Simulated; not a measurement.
# Geometry relaxation, with input and output: C (part 4 of 4)

C (14 atoms in the cell); DFT PBEsol, scalar-relativistic, plane waves, PAW, spin-polarised; cutoff 420 eV, 1×1×6 k-mesh, Gaussian smearing of 0.05 eV, collinear spins. The structure derives from an entry of the Crystallography Open Database. It belongs to a series of runs on one base structure; here: wire along [1 1 1], 14 atoms a period.

Geometry of the input (Å; fractional positions):
```
11.9000  0.0000  0.0000
0.0000  11.8000  0.0000
0.0000  0.0000  6.1554
C  0.5000  0.5000  0.1667
C  0.6219  0.5000  0.0833
C  0.3781  0.5000  0.7500
C  0.3781  0.5000  0.5000
C  0.6219  0.5000  0.8333
C  0.5000  0.5000  0.4167
C  0.5610  0.3935  0.5000
C  0.4390  0.6065  0.8333
C  0.4390  0.3935  0.0833
C  0.5610  0.6065  0.7500
C  0.5610  0.6065  0.5000
C  0.4390  0.3935  0.8333
C  0.4390  0.6065  0.0833
C  0.5610  0.3935  0.7500
```

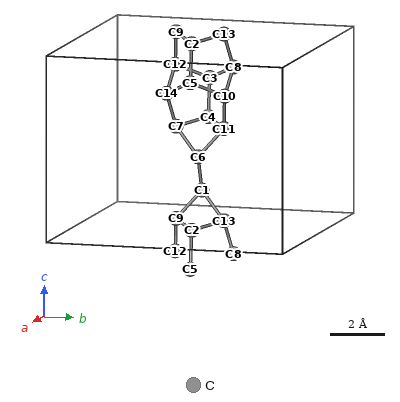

**Figure 1.** The geometry at step 21 of the log (ball-and-stick view of the cell of the calculation, with the vacuum cut short, seen slightly off an axis; neighbours outside the cell are drawn fainter; atoms are numbered from 1 in the order of the input).

Trajectory as extended XYZ, continued:
```
14
Lattice="11.9000 0.0000 0.0000 0.0000 11.8000 0.0000 0.0000 0.0000 6.6185" Properties=species:S:1:pos:R:3:forces:R:3 step=6 energy=-3425.54826 pressure_GPa=-0.51
C     5.9500    5.9000    1.1753   -0.0006   0.0000   0.3274
C     7.1945    5.9000    0.3831   -0.3017   0.0000   0.1812
C     4.6611    5.9000    4.8701    0.5017   0.0000   0.1671
C     4.7055    5.9000    3.4777    0.3017   0.0000  -0.1812
C     7.2389    5.9000    5.6092   -0.5017   0.0000  -0.1671
C     5.9500    5.9000    2.6855    0.0006   0.0000  -0.3274
C     6.5722    4.8221    3.4777   -0.1514   0.2613  -0.1815
C     5.3056    7.0162    5.6093    0.2508  -0.4350  -0.1675
C     5.3278    4.8221    0.3831    0.1514   0.2613   0.1815
C     6.5944    7.0162    4.8701   -0.2508  -0.4350   0.1675
C     6.5722    6.9779    3.4777   -0.1514  -0.2613  -0.1815
C     5.3056    4.7838    5.6093    0.2508   0.4350  -0.1675
C     5.3278    6.9779    0.3831    0.1514  -0.2613   0.1815
C     6.5944    4.7838    4.8701   -0.2508   0.4350   0.1675
14
Lattice="11.9000 0.0000 0.0000 0.0000 11.8000 0.0000 0.0000 0.0000 6.6508" Properties=species:S:1:pos:R:3:forces:R:3 step=9 energy=-3425.60649 pressure_GPa=-0.01
C     5.9500    5.9000    1.1999   -0.0021   0.0000  -0.0523
C     7.1581    5.9000    0.3823   -0.0150   0.0000   0.0290
C     4.6787    5.9000    4.8958   -0.0137   0.0000   0.0075
C     4.7419    5.9000    3.4973    0.0150   0.0000  -0.0290
C     7.2213    5.9000    5.6346    0.0137   0.0000  -0.0075
C     5.9500    5.9000    2.6797    0.0021   0.0000   0.0523
C     6.5539    4.8535    3.4972   -0.0089   0.0124  -0.0295
C     5.3143    7.0010    5.6346   -0.0078   0.0119  -0.0078
C     5.3461    4.8535    0.3824    0.0089   0.0124   0.0295
C     6.5857    7.0010    4.8957    0.0078   0.0119   0.0078
C     6.5539    6.9465    3.4972   -0.0089  -0.0124  -0.0295
C     5.3143    4.7990    5.6346   -0.0078  -0.0119  -0.0078
C     5.3461    6.9465    0.3824    0.0089  -0.0124   0.0295
C     6.5857    4.7990    4.8957    0.0078  -0.0119   0.0078
14
Lattice="11.9000 0.0000 0.0000 0.0000 11.8000 0.0000 0.0000 0.0000 6.6557" Properties=species:S:1:pos:R:3:forces:R:3 step=11 energy=-3425.66771 pressure_GPa=0.05
C     5.9499    5.9000    1.2007   -0.0026   0.0000  -0.0038
C     7.1565    5.9000    0.3822   -0.0025   0.0000  -0.0051
C     4.6785    5.9000    4.8995   -0.0032   0.0000  -0.0010
C     4.7435    5.9000    3.5002    0.0025   0.0000   0.0051
C     7.2215    5.9000    5.6386    0.0032   0.0000   0.0010
C     5.9501    5.9000    2.6818    0.0026   0.0000   0.0038
C     6.5529    4.8549    3.5001   -0.0031   0.0011   0.0046
C     5.3143    7.0012    5.6387   -0.0027   0.0027   0.0006
C     5.3471    4.8549    0.3823    0.0031   0.0011  -0.0046
C     6.5857    7.0012    4.8994    0.0027   0.0027  -0.0006
C     6.5529    6.9451    3.5001   -0.0031  -0.0011   0.0046
C     5.3143    4.7988    5.6387   -0.0027  -0.0027   0.0006
C     5.3471    6.9451    0.3823    0.0031  -0.0011  -0.0046
C     6.5857    4.7988    4.8994    0.0027  -0.0027  -0.0006
14
Lattice="11.9000 0.0000 0.0000 0.0000 11.8000 0.0000 0.0000 0.0000 6.6891" Properties=species:S:1:pos:R:3:forces:R:3 step=13 energy=-3425.66783 pressure_GPa=-0.01
C     5.9502    5.9000    1.2093   -0.0286   0.0000  -0.0399
C     7.1469    5.9000    0.3774   -0.0179   0.0000  -0.0068
C     4.6792    5.9000    4.9268    0.0099   0.0000  -0.0120
C     4.7531    5.9000    3.5246    0.0179   0.0000   0.0068
C     7.2208    5.9000    5.6644   -0.0099   0.0000   0.0120
C     5.9498    5.9000    2.6927    0.0286   0.0000   0.0399
C     6.5442    4.8621    3.5234   -0.0196  -0.0021   0.0068
C     5.3150    7.0007    5.6659   -0.0069  -0.0080   0.0089
C     5.3558    4.8621    0.3786    0.0196  -0.0021  -0.0068
C     6.5850    7.0007    4.9253    0.0069  -0.0080  -0.0089
C     6.5442    6.9379    3.5234   -0.0196   0.0021   0.0068
C     5.3150    4.7993    5.6659   -0.0069   0.0080   0.0089
C     5.3558    6.9379    0.3786    0.0196   0.0021  -0.0068
C     6.5850    4.7993    4.9253    0.0069   0.0080  -0.0089
14
Lattice="11.9000 0.0000 0.0000 0.0000 11.8000 0.0000 0.0000 0.0000 6.9239" Properties=species:S:1:pos:R:3:forces:R:3 step=16 energy=-3426.03825 pressure_GPa=-0.21
C     5.9559    5.9000    1.3049   -1.5497   0.0000  -2.3491
C     7.0507    5.9000    0.2903   -0.7189   0.0000   0.3514
C     4.6758    5.9000    5.1683   -0.1915   0.0000   0.1852
C     4.8493    5.9000    3.7487    0.7189   0.0000  -0.3514
C     7.2242    5.9000    5.7946    0.1915   0.0000  -0.1852
C     5.9441    5.9000    2.7341    1.5497   0.0000   2.3491
C     6.2935    4.8725    3.6886   -1.0784   0.0842  -0.1743
C     5.3293    7.0153    5.8701   -0.6146  -0.1082  -0.1221
C     5.6065    4.8725    0.3504    1.0784   0.0842   0.1743
C     6.5707    7.0153    5.0928    0.6146  -0.1082   0.1221
C     6.2935    6.9275    3.6886   -1.0784  -0.0842  -0.1743
C     5.3293    4.7847    5.8701   -0.6146   0.1082  -0.1221
C     5.6065    6.9275    0.3504    1.0784  -0.0842   0.1743
C     6.5707    4.7847    5.0928    0.6146   0.1082   0.1221
14
Lattice="11.9000 0.0000 0.0000 0.0000 11.8000 0.0000 0.0000 0.0000 6.9613" Properties=species:S:1:pos:R:3:forces:R:3 step=19 energy=-3426.77349 pressure_GPa=-0.25
C     5.9255    5.9000    1.2797   -1.1202   0.0000   1.5572
C     7.0771    5.9000    0.1713   -0.7645   0.0000   0.4299
C     4.5692    5.9000    5.3334    0.8757   0.0000   0.0518
C     4.8229    5.9000    3.8894    0.7645   0.0000  -0.4299
C     7.3308    5.9000    5.6886   -0.8757   0.0000  -0.0518
C     5.9745    5.9000    2.7810    1.1202   0.0000  -1.5572
C     6.0482    4.8711    3.7578   -0.7336   0.0825  -0.5184
C     5.3157    7.0324    5.9391    0.6568  -0.2442  -1.0158
C     5.8518    4.8711    0.3029    0.7336   0.0825   0.5184
C     6.5843    7.0324    5.0829   -0.6568  -0.2442   1.0158
C     6.0482    6.9289    3.7578   -0.7336  -0.0825  -0.5184
C     5.3157    4.7676    5.9391    0.6568   0.2442  -1.0158
C     5.8518    6.9289    0.3029    0.7336  -0.0825   0.5184
C     6.5843    4.7676    5.0829   -0.6568   0.2442   1.0158
14
Lattice="11.9000 0.0000 0.0000 0.0000 11.8000 0.0000 0.0000 0.0000 7.1388" Properties=species:S:1:pos:R:3:forces:R:3 step=21 energy=-3428.10227 pressure_GPa=-0.05
C     5.6887    5.9000    1.4036   -0.7299   0.0000   4.6223
C     7.0653    5.9000    0.0890    1.4264   0.0000  -2.5453
C     4.6286    5.9000    5.5346   -0.8203   0.0000   0.6570
C     4.8347    5.9000    4.0754   -1.4264   0.0000   2.5453
C     7.2714    5.9000    5.7685    0.8203   0.0000  -0.6570
C     6.2113    5.9000    2.7607    0.7299   0.0000  -4.6223
C     5.9496    4.9623    3.8453   -0.3642   0.9476   0.0046
C     5.3574    7.0420    6.1104    0.4188   0.1411  -0.0018
C     5.9504    4.9623    0.3190    0.3642   0.9476  -0.0046
C     6.5426    7.0420    5.1927   -0.4188   0.1411   0.0018
C     5.9496    6.8377    3.8453   -0.3642  -0.9476   0.0046
C     5.3574    4.7580    6.1104    0.4188  -0.1411  -0.0018
C     5.9504    6.8377    0.3190    0.3642  -0.9476  -0.0046
C     6.5426    4.7580    5.1927   -0.4188  -0.1411   0.0018
14
Lattice="11.9000 0.0000 0.0000 0.0000 11.8000 0.0000 0.0000 0.0000 6.9637" Properties=species:S:1:pos:R:3:forces:R:3 step=23 energy=-3430.24364 pressure_GPa=0.61
C     5.7473    5.9000    1.4429    0.1659   0.0000  -6.5059
C     7.2732    5.9000   -0.1291   -0.8972   0.0000  -0.4066
C     4.6090    5.9000    5.6717   -0.3374   0.0000  -0.5713
C     4.6268    5.9000    4.1912    0.8972   0.0000   0.4066
C     7.2910    5.9000    5.3541    0.3374   0.0000   0.5713
C     6.1527    5.9000    2.6192   -0.1659   0.0000   6.5059
C     5.7134    5.0044    3.7162   -0.6008   1.1155   0.0989
C     5.4469    7.0381    6.0539    0.3213   0.6544   0.0802
C     6.1866    5.0044    0.3459    0.6008   1.1155  -0.0989
C     6.4531    7.0381    4.9719   -0.3213   0.6544  -0.0802
C     5.7134    6.7956    3.7162   -0.6008  -1.1155   0.0989
C     5.4469    4.7619    6.0539    0.3213  -0.6544   0.0802
C     6.1866    6.7956    0.3459    0.6008  -1.1155  -0.0989
C     6.4531    4.7619    4.9719   -0.3213  -0.6544  -0.0802
14
Lattice="11.9000 0.0000 0.0000 0.0000 11.8000 0.0000 0.0000 0.0000 7.0366" Properties=species:S:1:pos:R:3:forces:R:3 step=26 energy=-3431.69895 pressure_GPa=0.39
C     6.0562    5.9000    1.3983    0.6419   0.0000   0.7745
C     7.4206    5.9000   -0.3457    1.2261   0.0000  -0.3131
C     4.6599    5.9000    5.8811   -0.0760   0.0000   0.6749
C     4.4794    5.9000    4.4504   -1.2261   0.0000   0.3131
C     7.2401    5.9000    5.2602    0.0760   0.0000  -0.6749
C     5.8438    5.9000    2.7064   -0.6419   0.0000  -0.7745
C     5.4496    5.0541    3.8215    0.5924  -0.4367  -0.1745
C     5.5369    7.0777    6.1708   -0.1274  -0.2559   0.2739
C     6.4504    5.0541    0.2832   -0.5924  -0.4367   0.1745
C     6.3631    7.0777    4.9705    0.1274  -0.2559  -0.2739
C     5.4496    6.7459    3.8215    0.5924   0.4367  -0.1745
C     5.5369    4.7223    6.1708   -0.1274   0.2559   0.2739
C     6.4504    6.7459    0.2832   -0.5924   0.4367   0.1745
C     6.3631    4.7223    4.9705    0.1274   0.2559  -0.2739
14
Lattice="11.9000 0.0000 0.0000 0.0000 11.8000 0.0000 0.0000 0.0000 6.8475" Properties=species:S:1:pos:R:3:forces:R:3 step=29 energy=-3431.96486 pressure_GPa=0.13
C     6.2486    5.9000    1.4001   -0.0763   0.0000   0.7128
C     7.5277    5.9000   -0.4262    0.3275   0.0000  -0.3860
C     4.6849    5.9000    5.8457    0.1699   0.0000   0.0126
C     4.3723    5.9000    4.4206   -0.3275   0.0000   0.3860
C     7.2151    5.9000    4.9963   -0.1699   0.0000  -0.0126
C     5.6514    5.9000    2.5943    0.0763   0.0000  -0.7128
C     5.3139    5.0507    3.7113    0.0060   0.0585  -0.0896
C     5.5895    7.0706    6.0566   -0.1430  -0.0869  -0.0089
C     6.5861    5.0507    0.2831   -0.0060   0.0585   0.0896
C     6.3105    7.0706    4.7854    0.1430  -0.0869   0.0089
C     5.3139    6.7493    3.7113    0.0060  -0.0585  -0.0896
C     5.5895    4.7294    6.0566   -0.1430   0.0869  -0.0089
C     6.5861    6.7493    0.2831   -0.0060  -0.0585   0.0896
C     6.3105    4.7294    4.7854    0.1430   0.0869   0.0089
14
Lattice="11.9000 0.0000 0.0000 0.0000 11.8000 0.0000 0.0000 0.0000 6.7823" Properties=species:S:1:pos:R:3:forces:R:3 step=31 energy=-3431.98619 pressure_GPa=-0.25 accepted=F
C     6.3440    5.9000    1.4294   -0.5165   0.0000   0.1136
C     7.5764    5.9000   -0.4565   -0.3797   0.0000  -0.3279
C     4.7093    5.9000    5.8288    0.0225   0.0000  -0.2529
C     4.3236    5.9000    4.4129    0.3797   0.0000   0.3279
C     7.1907    5.9000    4.9099   -0.0225   0.0000   0.2529
C     5.5560    5.9000    2.5270    0.5165   0.0000  -0.1136
C     5.2608    5.0575    3.6664   -0.1701   0.2189   0.0242
C     5.6074    7.0688    6.0190    0.0659  -0.0876   0.0137
C     6.6392    5.0575    0.2900    0.1701   0.2189  -0.0242
C     6.2926    7.0688    4.7197   -0.0659  -0.0876  -0.0137
C     5.2608    6.7425    3.6664   -0.1701  -0.2189   0.0242
C     5.6074    4.7312    6.0190    0.0659   0.0876   0.0137
C     6.6392    6.7425    0.2900    0.1701  -0.2189  -0.0242
C     6.2926    4.7312    4.7197   -0.0659   0.0876  -0.0137
14
Lattice="11.9000 0.0000 0.0000 0.0000 11.8000 0.0000 0.0000 0.0000 6.7858" Properties=species:S:1:pos:R:3:forces:R:3 step=33 energy=-3432.00536 pressure_GPa=0.03
C     6.3116    5.9000    1.4176    0.0270   0.0000  -0.0417
C     7.5629    5.9000   -0.4583    0.0266   0.0000  -0.0272
C     4.7067    5.9000    5.8247   -0.0057   0.0000   0.0129
C     4.3371    5.9000    4.4166   -0.0266   0.0000   0.0272
C     7.1933    5.9000    4.9194    0.0057   0.0000  -0.0129
C     5.5884    5.9000    2.5408   -0.0270   0.0000   0.0417
C     5.2681    5.0584    3.6716   -0.0302   0.0437  -0.0038
C     5.6065    7.0669    6.0191   -0.0113   0.0064  -0.0104
C     6.6319    5.0584    0.2867    0.0302   0.0437   0.0038
C     6.2935    7.0669    4.7250    0.0113   0.0064   0.0104
C     5.2681    6.7416    3.6716   -0.0302  -0.0437  -0.0038
C     5.6065    4.7331    6.0191   -0.0113  -0.0064  -0.0104
C     6.6319    6.7416    0.2867    0.0302  -0.0437   0.0038
C     6.2935    4.7331    4.7250    0.0113  -0.0064   0.0104
14
Lattice="11.9000 0.0000 0.0000 0.0000 11.8000 0.0000 0.0000 0.0000 6.7798" Properties=species:S:1:pos:R:3:forces:R:3 step=36 energy=-3432.01529 pressure_GPa=0.00
C     6.3190    5.9000    1.4187   -0.0058   0.0000   0.0069
C     7.5687    5.9000   -0.4633    0.0023   0.0000   0.0001
C     4.7088    5.9000    5.8245   -0.0028   0.0000  -0.0004
C     4.3313    5.9000    4.4181   -0.0023   0.0000  -0.0001
C     7.1912    5.9000    4.9102    0.0028   0.0000   0.0004
C     5.5810    5.9000    2.5362    0.0058   0.0000  -0.0069
C     5.2609    5.0603    3.6688    0.0021   0.0066  -0.0009
C     5.6093    7.0667    6.0157    0.0058   0.0012  -0.0021
C     6.6391    5.0603    0.2861   -0.0021   0.0066   0.0009
C     6.2907    7.0667    4.7190   -0.0058   0.0012   0.0021
C     5.2609    6.7397    3.6688    0.0021  -0.0066  -0.0009
C     5.6093    4.7333    6.0157    0.0058  -0.0012  -0.0021
C     6.6391    6.7397    0.2861   -0.0021  -0.0066   0.0009
C     6.2907    4.7333    4.7190   -0.0058  -0.0012   0.0021
```

Summary:

- outcome: converged
- electrons treated: 56
- free energy: −3432.0153 eV
- Fermi energy: −3.671 eV
- gap on the k-point mesh: none (metallic)
- net moment of the cell: 0.32 μB
- integrated absolute moment: 1.50 μB
- final volume: 952.02 Å³
- largest force (length of the vector) at the end: 0.009 eV/Å
- hardware: 4 threads of Intel Xeon @ 2.50GHz (Skylake/Cascade Lake), 192 GiB of memory available, shared host
- wall time: 13 min (CPU time 45 min)
- peak memory: 1.7 GiB

Notes:

The electronic state found may not be the lowest one. Notes on the run: starting moments were lost or changed; the exchange-correlation potential is rough where the density is thin.
